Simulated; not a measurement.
# Single-point calculation of WS₂ (part 1 of 2)

The run: single-point calculation of WS₂ (P-1, 12 atoms in the cell). Method and program: DFT, LDA, plane waves, PAW, PAW set soft_1, spin-polarised.

The structure derives from a Materials Project entry. Some settings of this run were made unusual or wrong on purpose.

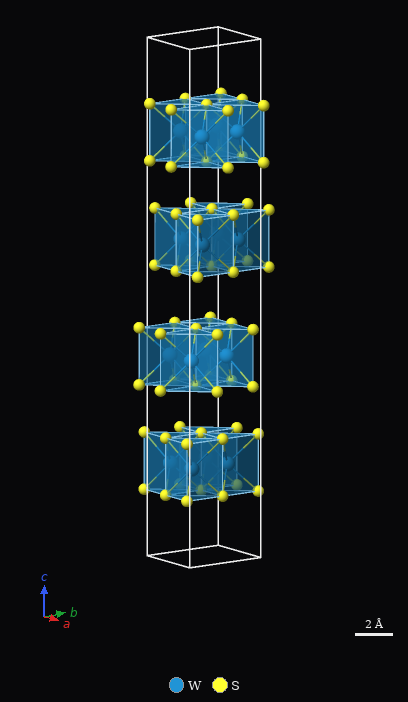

*The input geometry (polyhedral view of the 2 × 2 repeat of the cell, with the vacuum cut short, seen slightly off an axis; polyhedra are completed across the faces of the cell).*

The input:
```yaml
crystal:
  lattice:
    - [3.1263096192, 0.0, 0.0]
    - [-1.5631548096, 2.7074635503, 0.0]
    - [0.0, 0.0, 35.284114782]
  atoms:
    - { symbol: W, position: [0.67384665, 0.2405090495, 0.4138173528] }
    - { symbol: W, position: [0.6495653935, 0.554422068, 0.7584076039] }
    - { symbol: W, position: [0.3504346065, 0.445577932, 0.2415923961] }
    - { symbol: W, position: [0.32615335, 0.7594909505, 0.5861826472] }
    - { symbol: S, position: [0.6838082313, 0.1117237017, 0.1973791553] }
    - { symbol: S, position: [0.6596415933, 0.4241549096, 0.541901565] }
    - { symbol: S, position: [0.3406500344, 0.572074868, 0.3695362285] }
    - { symbol: S, position: [0.3163160374, 0.8866697264, 0.7141196879] }
    - { symbol: S, position: [0.6836839626, 0.1133302736, 0.2858803121] }
    - { symbol: S, position: [0.6593499656, 0.427925132, 0.6304637715] }
    - { symbol: S, position: [0.3403584067, 0.5758450904, 0.458098435] }
    - { symbol: S, position: [0.3161917687, 0.8882762983, 0.8026208447] }
basis:
  ecutwfc: 420
kpoints:
  mp_grid: { grid: [12, 12, 1] }
hamiltonian:
  xc: lda
  pseudopotentials: { kind: paw, paw: { folder: soft_1 } }
scf:
  occupations: { method: gaussian, width: 0.05 }
  max_iter: 75
output:
  forces: true
  eigenvalues: true
  stress: true
magnetization:
  spin_polarized: true
  initial_magnetization: 40
```

Machine: 4 threads of Arm Neoverse N1, 98 GiB of memory available, shared host.

Command:
```bash
dft run input.yaml --threads 4 --pin off --max-ram 8192MiB --backend cpu --events-out ev --progress --plain --runs-dir out
```

Log:
```
Warning: [file] the record states the generating functional pbe (its physics header spells it `PBE`), which answers neither for hamiltonian.xc's functional nor for the lda family's — results may be inconsistent (PPs are generated against a specific XC)
Warning: [file] the record states the generating functional pbe (its physics header spells it `PBE`), which answers neither for hamiltonian.xc's functional nor for the lda family's — results may be inconsistent (PPs are generated against a specific XC)
Warning: where an SCF of this run starts from atoms to list the orders of its open shells, S (sites 4, 5, 6, 7, 8, 9, 10, 11, from 0) starts with 2.00 μB on its 3p shell, in the place of the 3.33 μB that the deck gives it: its open shells can hold no more by Hund's first rule. To start from spheres of the given moment, type scf.initial_density.shell_occupations: []
Engine: dft, aarch64-unknown-linux-gnu
Pseudopotentials: kind: paw
Pseudopotential: W, paw, valence charge 14, recommended cutoff 420 eV (normal), [file]
Pseudopotential: S, paw, valence charge 6, recommended cutoff 420 eV (normal), [file]
Functional definition: SPW92
  exchange = slater_x
  correlation = pw_c
Crystal: 12 atoms, lattice volume = 298.658 Å³
Basis set: ecut = 420 eV, 5769 PW (Γ)
Bands: 87, of which v1, the nominal top of the filled ones, is band 52 counted from 1 (51 counted from 0)
Symmetry: 2 space group operations
Space group: P-1 (ITA 2), of the structure as read, at distance tolerance 6.7e-5 Å
Magnetic group: BNS 2.4 (UNI 4), of the structure as read, at distance tolerance 6.7e-5 Å
k-points: 74 of 144
Non-local potential: W, projectors of the file, l = 0: 3, l = 1: 2, l = 2: 2, l = 3: 1
Non-local potential: S, projectors of the file, l = 0: 2, l = 1: 2, l = 2: 1
PAW form: soft (Blöchl's): semilocal exchange-correlation on the pseudo side does not see the compensation charge
PAW frozen core: W, regenerated for the run's functional, and the local potential with it (the file was generated under x = pbe(κ = 0.804, μ = 0.2195149727645171), c = pbe(β = 0.06672455060314922))
PAW frozen core: S, regenerated for the run's functional, and the local potential with it (the file was generated under x = pbe(κ = 0.804, μ = 0.2195149727645171), c = pbe(β = 0.06672455060314922))
PAW one-centre angular grid: W, 590 points (default); XC on 64 Gauss nodes
PAW one-centre angular grid: S, 110 points (default); XC on 64 Gauss nodes
Initial density: superposition of atomic densities (neutral atoms: chi_scale 0, normalization atom)
Starting moments: Σ|m| = 40 μB on 12 of 12 sites
Initial wavefunctions: pseudopotential atomic-orbital guess
Functional: x = slater, c = lda
SCF iter   1: F=—  HF=-47373.079055 eV  |F-HF|=—  |Δ(HF+E_count)|=         —  Δρ=3.90e-2 (↑3.90e-2 ↓3.06e-2)  dr2=1.00e1  dr2_m=2.59e0  M=40.000 μB ∫|m|=40.000 μB  β_m=0.30  ethr=3.10e-3  ⟨swp⟩=13.3  Hψ=88007  notcnv=0  defer=116
Mixer restart at iter 1: flushing history
preconditioner: auto → LDOS  [metal: Δε(μ)=0.003 eV  Ē_g=13.061 eV  σ=0.050 eV  W_gap=0.03  n_scr=24 (ndim 8)  ℏωp=18.0 eV  f_vac=0.304  D(μ)=6.36/eV (n_scr^D=22)]
spin=Collinear: LDOS preconditioning applied to the charge; magnetization (m = ρ↑ − ρ↓) channel mixes plain (no charge-response kernel on spin).
SCF iter   2: F=—  HF=-47491.029001 eV  |F-HF|=—  |Δ(HF+E_count)|=         —  Δρ=9.06e-2 (↑9.06e-2 ↓8.56e-2)  dr2=4.51e0  dr2_m=2.03e1  M=0.002 μB ∫|m|=0.608 μB  β_m=0.30  ethr=3.10e-3  ⟨swp⟩=3.2  Hψ=22873  notcnv=0  defer=1553
Mixer restart at iter 2: flushing history
preconditioner: auto → Resta (q_TF=auto, 2.288 Å⁻¹)  ε∞=3.4  [insulator: Δε(μ)=0.097 eV  Ē_g=11.851 eV  σ=0.050 eV  W_gap=0.79  n_scr=24 (ndim 8)  ℏωp=18.2 eV  f_vac=0.302  D(μ)=0.13/eV (n_scr^D=2)  ε∞_Penn≈3.4  vacuum switching on, ρ_ref=1.0e-2 e/Å³]
spin=Collinear: Resta preconditioning applied to the charge; magnetization (m = ρ↑ − ρ↓) channel mixes plain (no charge-response kernel on spin).
SCF iter   3: F=—  HF=-47489.925045 eV  |F-HF|=—  |Δ(HF+E_count)|=    1.10e0  Δρ=6.35e-2 (↑6.35e-2 ↓5.99e-2)  dr2=2.24e0  dr2_m=9.95e0  M=0.000 μB ∫|m|=0.441 μB  β_m=0.65  ethr=3.10e-3  ⟨swp⟩=2.1  Hψ=16995  notcnv=0  defer=1553
SCF iter   4: F=—  HF=-47489.970912 eV  |F-HF|=—  |Δ(HF+E_count)|=   4.59e-2  Δρ=3.46e-3 (↑3.46e-3 ↓2.08e-3)  dr2=8.09e-2  dr2_m=3.15e-3  M=0.000 μB ∫|m|=0.035 μB  β_m=0.68  ethr=2.15e-3  ⟨swp⟩=3.3  Hψ=27500  notcnv=0  defer=1556
SCF iter   5: F=—  HF=-47489.944270 eV  |F-HF|=—  |Δ(HF+E_count)|=   2.66e-2  Δρ=9.70e-4 (↑9.70e-4 ↓7.65e-4)  dr2=8.81e-3  dr2_m=6.77e-4  M=0.000 μB ∫|m|=0.015 μB  β_m=0.76  ethr=7.78e-5  ⟨swp⟩=3.5  Hψ=29965  notcnv=0  defer=1977
SCF iter   6: F=—  HF=-47489.944868 eV  |F-HF|=—  |Δ(HF+E_count)|=   5.99e-4  Δρ=3.10e-4 (↑3.10e-4 ↓3.08e-4)  dr2=4.85e-3  dr2_m=4.05e-5  M=0.000 μB ∫|m|=0.004 μB  β_m=0.70  ethr=8.47e-6  ⟨swp⟩=2.8  Hψ=19937  notcnv=0  defer=1977
SCF iter   7: F=—  HF=-47489.944755 eV  |F-HF|=—  |Δ(HF+E_count)|=   1.13e-4  Δρ=1.18e-4 (↑1.18e-4 ↓1.12e-4)  dr2=2.41e-4  dr2_m=1.97e-6  M=0.000 μB ∫|m|=0.002 μB  β_m=0.85  ethr=4.66e-6  ⟨swp⟩=1.3  Hψ=12998  notcnv=0  defer=1977
SCF iter   8: F=—  HF=-47489.944802 eV  |F-HF|=—  |Δ(HF+E_count)|=   4.67e-5  Δρ=4.10e-5 (↑4.10e-5 ↓3.60e-5)  dr2=9.67e-5  dr2_m=1.17e-7  M=0.000 μB ∫|m|=0.000 μB  β_m=0.80  ethr=2.32e-7  ⟨swp⟩=2.6  Hψ=20377  notcnv=0  defer=1977
SCF iter   9: F=—  HF=-47489.944801 eV  |F-HF|=—  |Δ(HF+E_count)|=   5.58e-7  Δρ=1.71e-5 (↑1.71e-5 ↓1.65e-5)  dr2=1.16e-5  dr2_m=1.53e-8  M=0.000 μB ∫|m|=0.000 μB  β_m=0.81  ethr=9.30e-8  ⟨swp⟩=1.7  Hψ=13763  notcnv=0  defer=1977
SCF iter  10: F=—  HF=-47489.944802 eV  |F-HF|=—  |Δ(HF+E_count)|=   2.91e-7  Δρ=4.72e-6 (↑4.43e-6 ↓4.72e-6)  dr2=1.26e-6  dr2_m=1.76e-9  M=0.000 μB ∫|m|=0.000 μB  β_m=0.88  ethr=1.12e-8  ⟨swp⟩=2.5  Hψ=17358  notcnv=0  defer=1977
SCF iter  11: F=—  HF=-47489.944802 eV  |F-HF|=—  |Δ(HF+E_count)|=   6.50e-8  Δρ=1.30e-6 (↑1.23e-6 ↓1.30e-6)  dr2=4.59e-8  dr2_m=9.44e-11  M=0.000 μB ∫|m|=0.000 μB  β_m=0.90  ethr=1.22e-9  ⟨swp⟩=2.3  Hψ=16103  notcnv=0  defer=1977
iter 12 did not close the SCF: its close was put off for the exchange–correlation potential of the local minority spin (scf_convergence_deferred on its scf_iter line)
SCF iter  12: F=-47489.944802 eV  HF=-47489.944802 eV  |F-HF|=4.91e-9  |Δ(HF+E_count)|=   6.80e-9  Δρ=3.65e-7 (↑3.64e-7 ↓3.65e-7)  dr2=6.62e-9  dr2_m=4.18e-12  M=0.000 μB ∫|m|=0.000 μB  β_m=0.95  ethr=4.41e-11  ⟨swp⟩=16.5  Hψ=78257  notcnv=0
iter 13 met the thresholds in force, and the SCF goes on: an eigenvalue changes by 1.74 meV, over its tolerance of 1.00 meV (output.eigenvalues, Limitations)
SCF iter  13: F=-47489.944802 eV  HF=-47489.944802 eV  |F-HF|=9.39e-10  |Δ(HF+E_count)|=  2.40e-10  Δρ=1.42e-7 (↑1.42e-7 ↓1.41e-7)  dr2=1.07e-9  dr2_m=2.06e-13  M=0.000 μB ∫|m|=0.000 μB  β_m=0.97  ethr=6.37e-12  ⟨swp⟩=1.8  Hψ=27368  notcnv=0
iter 14 met the thresholds in force, and the SCF goes on: an eigenvalue changes by 2.52 meV, over its tolerance of 1.00 meV (output.eigenvalues, Limitations)
SCF iter  14: F=-47489.944802 eV  HF=-47489.944802 eV  |F-HF|=6.55e-11  |Δ(HF+E_count)|=  6.55e-11  Δρ=3.46e-8 (↑3.32e-8 ↓3.46e-8)  dr2=3.69e-11  dr2_m=1.80e-14  M=0.000 μB ∫|m|=0.000 μB  β_m=1.00  ethr=1.02e-12  ⟨swp⟩=1.1  Hψ=26967  notcnv=0
Mixer restart at iter 14: flushing history
iter 15 met the thresholds in force, and the SCF goes on: an eigenvalue changes by 5.82 meV, over its tolerance of 1.00 meV (output.eigenvalues, Limitations)
SCF iter  15: F=-47489.944802 eV  HF=-47489.944802 eV  |F-HF|=1.95e-9  |Δ(HF+E_count)|=  1.82e-10  Δρ=1.13e-7 (↑1.13e-7 ↓1.13e-7)  dr2=1.97e-9  dr2_m=3.27e-16  M=0.000 μB ∫|m|=0.000 μB  β_m=1.00  ethr=1.00e-12  ⟨swp⟩=1.1  Hψ=27520  notcnv=0  κ⁻¹=1.0e0(r=1)
iter 16 met the thresholds in force, and the SCF goes on: an eigenvalue changes by 1.26 meV, over its tolerance of 1.00 meV (output.eigenvalues, Limitations)
SCF iter  16: F=-47489.944802 eV  HF=-47489.944802 eV  |F-HF|=1.31e-10  |Δ(HF+E_count)|=  1.82e-10  Δρ=4.91e-8 (↑4.91e-8 ↓4.91e-8)  dr2=1.29e-10  dr2_m=2.87e-16  M=0.000 μB ∫|m|=0.000 μB  β_m=1.00  ethr=1.00e-12  ⟨swp⟩=1.1  Hψ=27177  notcnv=0  κ⁻¹=1.4e-2(r=2)
SCF iter  17: F=-47489.944802 eV  HF=-47489.944802 eV  |F-HF|=8.73e-11  |Δ(HF+E_count)|=    0.00e0  Δρ=1.59e-8 (↑1.58e-8 ↓1.59e-8)  dr2=1.46e-11  dr2_m=1.45e-16  M=0.000 μB ∫|m|=0.000 μB  ethr=1.00e-12  ⟨swp⟩=1.1  Hψ=27059  notcnv=0
SCF 1 converged in 17 iterations: F = -47489.944802 eV  dr2 = 1.46e-11
  greatest PAW one-centre occupation: 0.999 electrons in one spin orbital (limit 2), on the W atom at site 2 (counted from 0), in its partial waves of l = 0
```

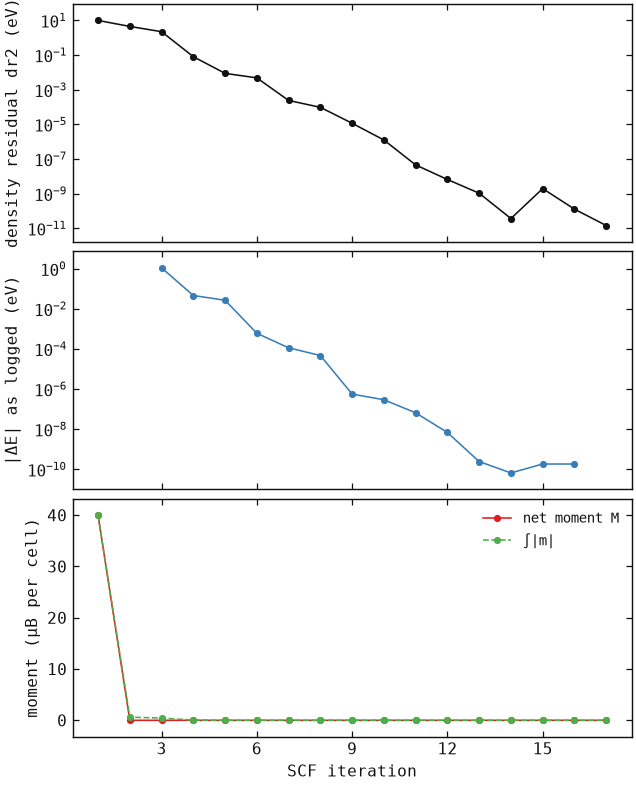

*Convergence of the self-consistent field: density residual dr2, size of the energy change and magnetic moment against the SCF iteration.*

The residual comes down, with one marked jump up, by a factor of about 50, at step 15. The net moment goes from 40.0 to 0.0 μB per cell, and ∫|m| falls to zero.

Run times: of two timed runs behind this (inputs of 12 atoms), the shorter took 62 s of wall time and the longer 5 min, on 4 threads of Arm Neoverse N1. Of these: LDA single point, 62 s. The machines were shared, and the program was a development build.
